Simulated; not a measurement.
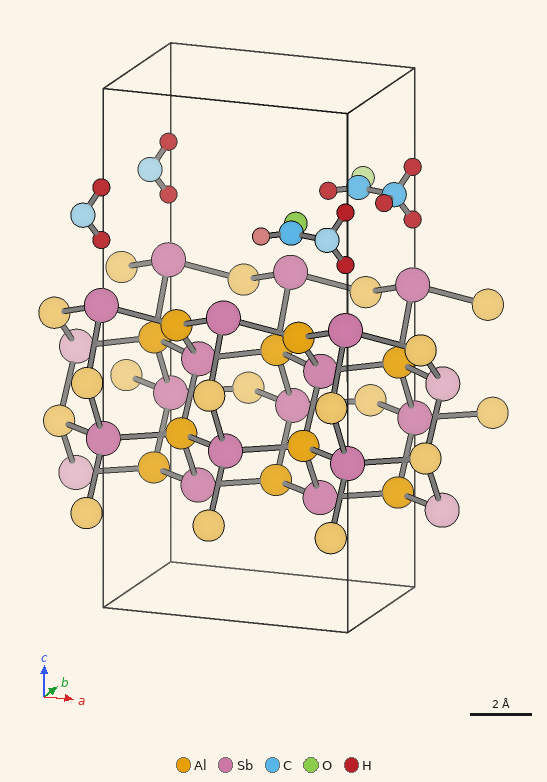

*The starting structure (ball-and-stick view of the cell of the calculation, with the vacuum cut short, seen slightly off an axis; neighbours outside the cell are drawn fainter). An atom can appear more than once, as a periodic image.*

## Geometry relaxation, with input and output: Al$_{8}$Sb$_{8}$H$_{4}$C$_{2}$O (part 1 of 6)

System: Al$_{8}$Sb$_{8}$H$_{4}$C$_{2}$O (slab, 23 atoms in the cell).
Method: DFT PBE+D3(BJ), scalar-relativistic, plane waves, PAW, no spin polarisation.

The structure derives from an entry of the Crystallography Open Database. The input holds or restrains some coordinates. Forces given for the steps count only the free coordinates. It belongs to a series of runs on one base structure; here: 1 MeCHO a cell, flat, over a top Sb site.

What the program printed
```
Engine: dft, aarch64-unknown-linux-gnu
Pseudopotentials: kind: paw
Pseudopotential: Al, paw, valence charge 3, recommended cutoff 420 eV (normal), Al.paw
Pseudopotential: Sb, paw, valence charge 15, recommended cutoff 420 eV (normal), Sb.paw
Pseudopotential: C, paw, valence charge 4, recommended cutoff 420 eV (normal), C.paw
Pseudopotential: O, paw, valence charge 6, recommended cutoff 420 eV (normal), O.paw
Pseudopotential: H, paw, valence charge 1, recommended cutoff 420 eV (normal), H.paw
Functional definition: PBE
  parameter kappa = 0.804
  parameter beta = 0.06672455060314922
  exchange = pbe_x(kappa = kappa, mu = beta*pi^2/3)
  correlation = pbe_c(beta = beta)
Crystal: 23 atoms, lattice volume = 1408.182 Å³
Basis set: ecut = 420 eV, 27561 PW (Γ), exchange–correlation on 120×90×360 points (8 copies of the dense FFT grid, shifted against one another)
Bands: 104, of which v1, the nominal top of the filled ones, is band 81 counted from 1 (80 counted from 0)
Symmetry: 1 space group operations
Space group: P1 (ITA 1), of the structure as read, at distance tolerance 1.1e-4 Å
k-points: 4 of 6 (time reversal used)
Non-local potential: Al, projectors of the file, l = 0: 2, l = 1: 2, l = 2: 1
Non-local potential: Sb, projectors of the file, l = 0: 2, l = 1: 2, l = 2: 2, l = 3: 2
Non-local potential: C, projectors of the file, l = 0: 2, l = 1: 2, l = 2: 1
Non-local potential: O, projectors of the file, l = 0: 2, l = 1: 2, l = 2: 1
Non-local potential: H, projectors of the file, l = 0: 2, l = 1: 1
PAW form: soft (Blöchl's): semilocal exchange-correlation on the pseudo side does not see the compensation charge
PAW one-centre angular grid: Al, 110 points (default); XC on 64 Gauss nodes
PAW one-centre angular grid: Sb, 590 points (default); XC on 64 Gauss nodes
PAW one-centre angular grid: C, 110 points (default); XC on 64 Gauss nodes
PAW one-centre angular grid: O, 110 points (default); XC on 64 Gauss nodes
PAW one-centre angular grid: H, 110 points (default); XC on 64 Gauss nodes
Initial density: superposition of atomic densities (neutral atoms: chi_scale 0, normalization atom), corrected by the library's trained network
Initial wavefunctions: pseudopotential atomic-orbital guess
Functional: x = pbe(κ = 0.804, μ = 0.2195149727645171), c = pbe(β = 0.06672455060314922)
SCF iter   1: F=—  HF=-57309.666613 eV  |F-HF|=—  |Δ(HF+E_count)|=         —  Δρ=2.59e-3  dr2=4.66e-1  ethr=1.77e-3  p=0.006 e·Å  D=7.12e-4 V/Å  ΔV_dip=-0.02 eV  dr2_dipole=8.56e-2  V_vac-E_F(+/−)=4.58/4.60 eV  ⟨swp⟩=8.0  Hψ=1822  notcnv=0  defer=22
efield: sawtooth ramp at fractional position 0.9900 (placed from the atoms, in the widest stretch of the axis that holds none; the zero of the levels goes with the place), width 0.0400; the density the first Hamiltonian is built on has a dipole p = 0.006 e·Å; the dipole correction subtracts the counter field D = 7.12e-4 V/Å, which shifts the + side's vacuum level by -0.02 eV against the − side's; the planar-averaged density in the ramp window peaks in size at 1.6e-5 e/Å³
preconditioner: auto → Resta (q_TF=auto, 1.903 Å⁻¹)  ε∞=2.4  [insulator: Δε(μ)=0.699 eV  Ē_g=7.446 eV  σ=0.050 eV  W_gap=1.00  n_scr=164 (ndim 8)  ℏωp=8.7 eV  f_vac=0.566  D(μ)=0.00/eV (n_scr^D=0)  ε∞_Penn≈2.4  vacuum switching on, ρ_ref=4.0e-3 e/Å³]
SCF iter   2: F=—  HF=-57309.695963 eV  |F-HF|=—  |Δ(HF+E_count)|=   2.93e-2  Δρ=2.08e-3  dr2=8.95e-1  ethr=2.87e-4  p=-0.221 e·Å  D=-2.84e-2 V/Å  ΔV_dip=0.75 eV  dr2_dipole=4.41e-1  V_vac-E_F(+/−)=5.00/4.26 eV  ⟨swp⟩=3.0  Hψ=674  notcnv=0  defer=76  recentre
SCF iter   3: F=—  HF=-57309.616053 eV  |F-HF|=—  |Δ(HF+E_count)|=   7.99e-2  Δρ=1.42e-3  dr2=1.42e-1  ethr=2.87e-4  p=0.004 e·Å  D=5.29e-4 V/Å  ΔV_dip=-0.01 eV  dr2_dipole=2.73e-2  V_vac-E_F(+/−)=4.49/4.50 eV  ⟨swp⟩=3.0  Hψ=446  notcnv=0  defer=76
SCF iter   4: F=—  HF=-57309.601655 eV  |F-HF|=—  |Δ(HF+E_count)|=   1.44e-2  Δρ=4.37e-4  dr2=5.54e-3  ethr=8.77e-5  p=-0.003 e·Å  D=-4.34e-4 V/Å  ΔV_dip=0.01 eV  dr2_dipole=2.87e-4  V_vac-E_F(+/−)=4.41/4.39 eV  ⟨swp⟩=2.0  Hψ=547  notcnv=0  defer=76
SCF iter   5: F=—  HF=-57309.602323 eV  |F-HF|=—  |Δ(HF+E_count)|=   6.68e-4  Δρ=2.02e-4  dr2=8.98e-4  ethr=3.42e-6  p=0.013 e·Å  D=1.73e-3 V/Å  ΔV_dip=-0.05 eV  dr2_dipole=2.47e-5  V_vac-E_F(+/−)=4.34/4.39 eV  ⟨swp⟩=2.0  Hψ=500  notcnv=0  defer=76
SCF iter   6: F=—  HF=-57309.602557 eV  |F-HF|=—  |Δ(HF+E_count)|=   2.35e-4  Δρ=8.75e-5  dr2=1.82e-4  ethr=5.54e-7  p=0.019 e·Å  D=2.43e-3 V/Å  ΔV_dip=-0.06 eV  dr2_dipole=8.40e-7  V_vac-E_F(+/−)=4.31/4.38 eV  ⟨swp⟩=2.2  Hψ=534  notcnv=0  defer=76
SCF iter   7: F=-57309.602617 eV  HF=-57309.602614 eV  |F-HF|=2.34e-6  |Δ(HF+E_count)|=   5.71e-5  Δρ=4.22e-5  dr2=3.07e-5  ethr=2.47e-8  p=0.020 e·Å  D=2.60e-3 V/Å  ΔV_dip=-0.07 eV  dr2_dipole=1.31e-7  V_vac-E_F(+/−)=4.31/4.38 eV  ⟨swp⟩=23.5  Hψ=4689  notcnv=0
SCF 1 converged in 7 iterations: F = -57309.602617 eV  dr2 = 3.07e-5
  greatest PAW one-centre occupation: 0.996 electrons in one spin orbital (limit 2), on the Sb atom at site 14 (counted from 0), in its partial waves of l = 2
relax step   1: F+E_penalty+E_count = -57309.60261661 eV  Δ(F+E_penalty+E_count) = +0.000e0 eV  max|allowed force component| = 1.325e0 eV/Å  Δτ_max = 0.0000 Å  (7 SCF iters, dr2 threshold 4.00e-5 eV, accepted)
Initial density: handed on by an earlier stage of this run
Initial wavefunctions: those handed on with the density
iter 1 solved again at ethr=9.03e-5 eV; its pass at ethr=3.10e-3 eV (dr2=1.46e-1 eV) is discarded
SCF iter   1: F=—  HF=-57309.843692 eV  |F-HF|=—  |Δ(HF+E_count)|=         —  Δρ=4.10e-3  dr2=1.51e-1  ethr=9.03e-5  p=0.020 e·Å  D=2.60e-3 V/Å  ΔV_dip=-0.07 eV  dr2_dipole=6.00e-5  V_vac-E_F(+/−)=4.31/4.38 eV  ⟨swp⟩=2.0  Hψ=1422  notcnv=0  defer=76
efield: sawtooth ramp at fractional position 0.9900 (handed on by an earlier solve), width 0.0400; the density the first Hamiltonian is built on has a dipole p = 0.020 e·Å; the dipole correction subtracts the counter field D = 2.60e-3 V/Å, which shifts the + side's vacuum level by -0.07 eV against the − side's; the planar-averaged density in the ramp window peaks in size at 3.2e-7 e/Å³
preconditioner: auto → Resta (q_TF=auto, 1.903 Å⁻¹)  ε∞=2.4  [insulator: Δε(μ)=0.676 eV  Ē_g=7.450 eV  σ=0.050 eV  W_gap=1.00  n_scr=164 (ndim 8)  ℏωp=8.7 eV  f_vac=0.568  D(μ)=0.00/eV (n_scr^D=0)  ε∞_Penn≈2.4  vacuum switching on, ρ_ref=4.0e-3 e/Å³]
SCF iter   2: F=—  HF=-57309.814848 eV  |F-HF|=—  |Δ(HF+E_count)|=   2.88e-2  Δρ=1.86e-3  dr2=2.41e-2  ethr=9.03e-5  p=0.007 e·Å  D=8.97e-4 V/Å  ΔV_dip=-0.02 eV  dr2_dipole=9.37e-7  V_vac-E_F(+/−)=4.34/4.37 eV  ⟨swp⟩=2.0  Hψ=515  notcnv=0  defer=76
SCF iter   3: F=—  HF=-57309.814143 eV  |F-HF|=—  |Δ(HF+E_count)|=   7.04e-4  Δρ=4.98e-4  dr2=8.30e-3  ethr=1.49e-5  p=0.010 e·Å  D=1.34e-3 V/Å  ΔV_dip=-0.04 eV  dr2_dipole=1.62e-4  V_vac-E_F(+/−)=4.35/4.39 eV  ⟨swp⟩=2.0  Hψ=519  notcnv=0  defer=76
SCF iter   4: F=—  HF=-57309.813505 eV  |F-HF|=—  |Δ(HF+E_count)|=   6.39e-4  Δρ=1.91e-4  dr2=2.60e-3  ethr=5.13e-6  p=0.003 e·Å  D=4.01e-4 V/Å  ΔV_dip=-0.01 eV  dr2_dipole=9.34e-4  V_vac-E_F(+/−)=4.35/4.36 eV  ⟨swp⟩=2.0  Hψ=451  notcnv=0  defer=76
SCF iter   5: F=—  HF=-57309.813458 eV  |F-HF|=—  |Δ(HF+E_count)|=   4.65e-5  Δρ=9.70e-5  dr2=1.68e-3  ethr=1.60e-6  p=0.021 e·Å  D=2.75e-3 V/Å  ΔV_dip=-0.07 eV  dr2_dipole=6.56e-4  V_vac-E_F(+/−)=4.30/4.38 eV  ⟨swp⟩=2.0  Hψ=471  notcnv=0  defer=76
SCF iter   6: F=—  HF=-57309.813317 eV  |F-HF|=—  |Δ(HF+E_count)|=   1.41e-4  Δρ=4.87e-5  dr2=2.41e-4  ethr=1.04e-6  p=0.017 e·Å  D=2.23e-3 V/Å  ΔV_dip=-0.06 eV  dr2_dipole=8.85e-5  V_vac-E_F(+/−)=4.31/4.37 eV  ⟨swp⟩=2.0  Hψ=396  notcnv=0  defer=76
SCF iter   7: F=-57309.813288 eV  HF=-57309.813302 eV  |F-HF|=1.48e-5  |Δ(HF+E_count)|=   1.47e-5  Δρ=1.58e-5  dr2=1.65e-5  ethr=6.17e-8  p=0.016 e·Å  D=2.03e-3 V/Å  ΔV_dip=-0.05 eV  dr2_dipole=5.55e-6  V_vac-E_F(+/−)=4.32/4.37 eV  ⟨swp⟩=21.5  Hψ=4228  notcnv=0
SCF 2 converged in 7 iterations: F = -57309.813288 eV  dr2 = 1.65e-5
[... from here on the iterations of each SCF are left out, up to the last one ...]
relax step   2: F+E_penalty+E_count = -57309.81328756 eV  Δ(F+E_penalty+E_count) = -2.107e-1 eV  max|allowed force component| = 6.993e-1 eV/Å  Δτ_max = 0.1974 Å  (7 SCF iters, dr2 threshold 1.00e-4 eV, accepted)
[... from here on the SCF iterations and repeated set-up lines of each step are left out, up to the last step ...]
SCF 3 converged in 7 iterations: F = -57309.892086 eV  dr2 = 4.81e-6
relax step   3: F+E_penalty+E_count = -57309.89208643 eV  Δ(F+E_penalty+E_count) = -7.880e-2 eV  max|allowed force component| = 4.751e-1 eV/Å  Δτ_max = 0.1923 Å  (7 SCF iters, dr2 threshold 3.06e-5 eV, accepted)
SCF 4 converged in 6 iterations: F = -57309.942408 eV  dr2 = 2.91e-5
relax step   4: F+E_penalty+E_count = -57309.94240767 eV  Δ(F+E_penalty+E_count) = -5.032e-2 eV  max|allowed force component| = 3.276e-1 eV/Å  Δτ_max = 0.1956 Å  (6 SCF iters, dr2 threshold 6.29e-5 eV, accepted)
SCF 5 converged in 6 iterations: F = -57309.970462 eV  dr2 = 2.84e-5
relax step   5: F+E_penalty+E_count = -57309.97046236 eV  Δ(F+E_penalty+E_count) = -2.805e-2 eV  max|allowed force component| = 2.851e-1 eV/Å  Δτ_max = 0.1950 Å  (6 SCF iters, dr2 threshold 4.95e-5 eV, accepted)
SCF 6 converged in 7 iterations: F = -57309.955869 eV  dr2 = 5.64e-6
relax step   6: F+E_penalty+E_count = -57309.95586883 eV  Δ(F+E_penalty+E_count) = +1.459e-2 eV  max|allowed force component| = 1.200e0 eV/Å  Δτ_max = 0.2000 Å  (7 SCF iters, dr2 threshold 3.86e-5 eV, rejected (line search))
SCF 7 converged in 9 iterations: F = -57309.989254 eV  dr2 = 2.37e-8
relax step   7: F+E_penalty+E_count = -57309.98925384 eV  Δ(F+E_penalty+E_count) = -1.879e-2 eV  max|allowed force component| = 8.444e-2 eV/Å  Δτ_max = 0.0979 Å  (9 SCF iters, accepted)
SCF 8 converged in 9 iterations: F = -57309.998883 eV  dr2 = 3.27e-8
relax step   8: F+E_penalty+E_count = -57309.99888327 eV  Δ(F+E_penalty+E_count) = -9.629e-3 eV  max|allowed force component| = 6.757e-2 eV/Å  Δτ_max = 0.0975 Å  (9 SCF iters, accepted)
SCF 9 converged in 9 iterations: F = -57310.009496 eV  dr2 = 3.08e-8
relax step   9: F+E_penalty+E_count = -57310.00949610 eV  Δ(F+E_penalty+E_count) = -1.061e-2 eV  max|allowed force component| = 1.746e-1 eV/Å  Δτ_max = 0.1470 Å  (9 SCF iters, accepted)
SCF 10 converged in 7 iterations: F = -57310.014195 eV  dr2 = 4.69e-6
relax step  10: F+E_penalty+E_count = -57310.01419519 eV  Δ(F+E_penalty+E_count) = -4.699e-3 eV  max|allowed force component| = 3.025e-1 eV/Å  Δτ_max = 0.1930 Å  (7 SCF iters, dr2 threshold 1.95e-5 eV, accepted)
SCF 11 converged in 6 iterations: F = -57310.019303 eV  dr2 = 1.14e-5
relax step  11: F+E_penalty+E_count = -57310.01930285 eV  Δ(F+E_penalty+E_count) = -5.108e-3 eV  max|allowed force component| = 3.928e-1 eV/Å  Δτ_max = 0.1460 Å  (6 SCF iters, dr2 threshold 9.15e-5 eV, accepted)
SCF 12 converged in 6 iterations: F = -57310.030920 eV  dr2 = 1.42e-5
relax step  12: F+E_penalty+E_count = -57310.03092020 eV  Δ(F+E_penalty+E_count) = -1.162e-2 eV  max|allowed force component| = 1.462e-1 eV/Å  Δτ_max = 0.1382 Å  (6 SCF iters, dr2 threshold 1.00e-4 eV, accepted)
SCF 13 converged in 7 iterations: F = -57310.024441 eV  dr2 = 9.30e-7
relax step  13: F+E_penalty+E_count = -57310.02444077 eV  Δ(F+E_penalty+E_count) = +6.479e-3 eV  max|allowed force component| = 2.525e-1 eV/Å  Δτ_max = 0.1347 Å  (7 SCF iters, dr2 threshold 2.96e-6 eV, rejected (line search))
SCF 14 converged in 8 iterations: F = -57310.034620 eV  dr2 = 3.42e-8
relax step  14: F+E_penalty+E_count = -57310.03461991 eV  Δ(F+E_penalty+E_count) = -3.700e-3 eV  max|allowed force component| = 5.197e-2 eV/Å  Δτ_max = 0.0656 Å  (8 SCF iters, accepted)
SCF 15 converged in 9 iterations: F = -57310.037406 eV  dr2 = 1.53e-8
relax step  15: F+E_penalty+E_count = -57310.03740589 eV  Δ(F+E_penalty+E_count) = -2.786e-3 eV  max|allowed force component| = 4.941e-2 eV/Å  Δτ_max = 0.0998 Å  (9 SCF iters, accepted)
SCF 16 converged in 9 iterations: F = -57310.040028 eV  dr2 = 3.53e-8
relax step  16: F+E_penalty+E_count = -57310.04002775 eV  Δ(F+E_penalty+E_count) = -2.622e-3 eV  max|allowed force component| = 9.688e-2 eV/Å  Δτ_max = 0.1463 Å  (9 SCF iters, accepted)
SCF 17 converged in 7 iterations: F = -57310.041564 eV  dr2 = 3.03e-7
relax step  17: F+E_penalty+E_count = -57310.04156387 eV  Δ(F+E_penalty+E_count) = -1.536e-3 eV  max|allowed force component| = 9.813e-2 eV/Å  Δτ_max = 0.0724 Å  (7 SCF iters, dr2 threshold 8.49e-6 eV, accepted)
SCF 18 converged in 8 iterations: F = -57310.040730 eV  dr2 = 3.27e-7
relax step  18: F+E_penalty+E_count = -57310.04073028 eV  Δ(F+E_penalty+E_count) = +8.336e-4 eV  max|allowed force component| = 3.029e-1 eV/Å  Δτ_max = 0.1953 Å  (8 SCF iters, dr2 threshold 9.63e-6 eV, rejected (line search))
SCF 19 converged in 9 iterations: F = -57310.044503 eV  dr2 = 2.10e-8
relax step  19: F+E_penalty+E_count = -57310.04450340 eV  Δ(F+E_penalty+E_count) = -2.940e-3 eV  max|allowed force component| = 7.144e-2 eV/Å  Δτ_max = 0.0953 Å  (9 SCF iters, accepted)
SCF 20 converged in 8 iterations: F = -57310.047195 eV  dr2 = 4.79e-8
relax step  20: F+E_penalty+E_count = -57310.04719462 eV  Δ(F+E_penalty+E_count) = -2.691e-3 eV  max|allowed force component| = 1.472e-1 eV/Å  Δτ_max = 0.0976 Å  (8 SCF iters, dr2 threshold 2.71e-6 eV, accepted)
SCF 21 converged in 7 iterations: F = -57310.052423 eV  dr2 = 2.77e-6
relax step  21: F+E_penalty+E_count = -57310.05242334 eV  Δ(F+E_penalty+E_count) = -5.229e-3 eV  max|allowed force component| = 2.495e-1 eV/Å  Δτ_max = 0.1450 Å  (7 SCF iters, dr2 threshold 1.15e-5 eV, accepted)
SCF 22 converged in 6 iterations: F = -57310.057138 eV  dr2 = 3.52e-5
relax step  22: F+E_penalty+E_count = -57310.05713779 eV  Δ(F+E_penalty+E_count) = -4.714e-3 eV  max|allowed force component| = 4.317e-1 eV/Å  Δτ_max = 0.1677 Å  (6 SCF iters, dr2 threshold 6.23e-5 eV, accepted)
SCF 23 converged in 7 iterations: F = -57310.070917 eV  dr2 = 5.26e-6
relax step  23: F+E_penalty+E_count = -57310.07091658 eV  Δ(F+E_penalty+E_count) = -1.378e-2 eV  max|allowed force component| = 4.635e-1 eV/Å  Δτ_max = 0.1727 Å  (7 SCF iters, dr2 threshold 1.00e-4 eV, accepted)
SCF 24 converged in 6 iterations: F = -57310.111233 eV  dr2 = 6.42e-5
relax step  24: F+E_penalty+E_count = -57310.11123277 eV  Δ(F+E_penalty+E_count) = -4.032e-2 eV  max|allowed force component| = 2.973e-1 eV/Å  Δτ_max = 0.1966 Å  (6 SCF iters, dr2 threshold 1.00e-4 eV, accepted)
SCF 25 converged in 7 iterations: F = -57310.185614 eV  dr2 = 1.52e-5
relax step  25: F+E_penalty+E_count = -57310.18561415 eV  Δ(F+E_penalty+E_count) = -7.438e-2 eV  max|allowed force component| = 4.732e-1 eV/Å  Δτ_max = 0.1950 Å  (7 SCF iters, dr2 threshold 3.64e-5 eV, accepted)
SCF 26 converged in 6 iterations: F = -57310.279710 eV  dr2 = 6.90e-5
relax step  26: F+E_penalty+E_count = -57310.27970988 eV  Δ(F+E_penalty+E_count) = -9.410e-2 eV  max|allowed force component| = 7.147e-1 eV/Å  Δτ_max = 0.1951 Å  (6 SCF iters, dr2 threshold 9.21e-5 eV, accepted)
SCF 27 converged in 7 iterations: F = -57310.339293 eV  dr2 = 2.85e-5
relax step  27: F+E_penalty+E_count = -57310.33929296 eV  Δ(F+E_penalty+E_count) = -5.958e-2 eV  max|allowed force component| = 3.143e-1 eV/Å  Δτ_max = 0.1965 Å  (7 SCF iters, dr2 threshold 1.00e-4 eV, accepted)
SCF 28 converged in 7 iterations: F = -57310.385282 eV  dr2 = 1.23e-5
relax step  28: F+E_penalty+E_count = -57310.38528234 eV  Δ(F+E_penalty+E_count) = -4.599e-2 eV  max|allowed force component| = 1.769e-1 eV/Å  Δτ_max = 0.1940 Å  (7 SCF iters, dr2 threshold 1.91e-5 eV, accepted)
SCF 29 converged in 8 iterations: F = -57310.422384 eV  dr2 = 2.03e-6
relax step  29: F+E_penalty+E_count = -57310.42238432 eV  Δ(F+E_penalty+E_count) = -3.710e-2 eV  max|allowed force component| = 2.039e-1 eV/Å  Δτ_max = 0.1938 Å  (8 SCF iters, dr2 threshold 6.05e-6 eV, accepted)
SCF 30 converged in 7 iterations: F = -57310.453287 eV  dr2 = 6.11e-6
relax step  30: F+E_penalty+E_count = -57310.45328673 eV  Δ(F+E_penalty+E_count) = -3.090e-2 eV  max|allowed force component| = 1.298e-1 eV/Å  Δτ_max = 0.1936 Å  (7 SCF iters, dr2 threshold 1.32e-5 eV, accepted)
SCF 31 converged in 8 iterations: F = -57310.482443 eV  dr2 = 2.42e-6
relax step  31: F+E_penalty+E_count = -57310.48244332 eV  Δ(F+E_penalty+E_count) = -2.916e-2 eV  max|allowed force component| = 1.285e-1 eV/Å  Δτ_max = 0.1905 Å  (8 SCF iters, dr2 threshold 6.84e-6 eV, accepted)
SCF 32 converged in 8 iterations: F = -57310.507736 eV  dr2 = 1.42e-6
relax step  32: F+E_penalty+E_count = -57310.50773620 eV  Δ(F+E_penalty+E_count) = -2.529e-2 eV  max|allowed force component| = 1.776e-1 eV/Å  Δτ_max = 0.1963 Å  (8 SCF iters, dr2 threshold 6.69e-6 eV, accepted)
SCF 33 converged in 7 iterations: F = -57310.528782 eV  dr2 = 6.93e-6
relax step  33: F+E_penalty+E_count = -57310.52878207 eV  Δ(F+E_penalty+E_count) = -2.105e-2 eV  max|allowed force component| = 1.817e-1 eV/Å  Δτ_max = 0.1952 Å  (7 SCF iters, dr2 threshold 3.09e-5 eV, accepted)
SCF 34 converged in 7 iterations: F = -57310.547324 eV  dr2 = 8.46e-6
relax step  34: F+E_penalty+E_count = -57310.54732443 eV  Δ(F+E_penalty+E_count) = -1.854e-2 eV  max|allowed force component| = 2.410e-1 eV/Å  Δτ_max = 0.1932 Å  (7 SCF iters, dr2 threshold 3.30e-5 eV, accepted)
SCF 35 converged in 7 iterations: F = -57310.563634 eV  dr2 = 1.04e-5
relax step  35: F+E_penalty+E_count = -57310.56363381 eV  Δ(F+E_penalty+E_count) = -1.631e-2 eV  max|allowed force component| = 3.454e-1 eV/Å  Δτ_max = 0.1949 Å  (7 SCF iters, dr2 threshold 5.81e-5 eV, accepted)
SCF 36 converged in 8 iterations: F = -57310.575990 eV  dr2 = 2.84e-6
```

Time and hardware: the PBE+D3(BJ) relaxation behind this (23 atoms in its input) took 26 min (wall time) on 4 threads of Arm Neoverse V2, with a peak memory of 2.6 GiB. The command was `dft run input.yaml --threads 4 --pin off --max-ram 10240MiB --backend cpu --events-out ev --progress --plain --runs-dir out`. The host was shared, so the time is rough. The program was a development build.
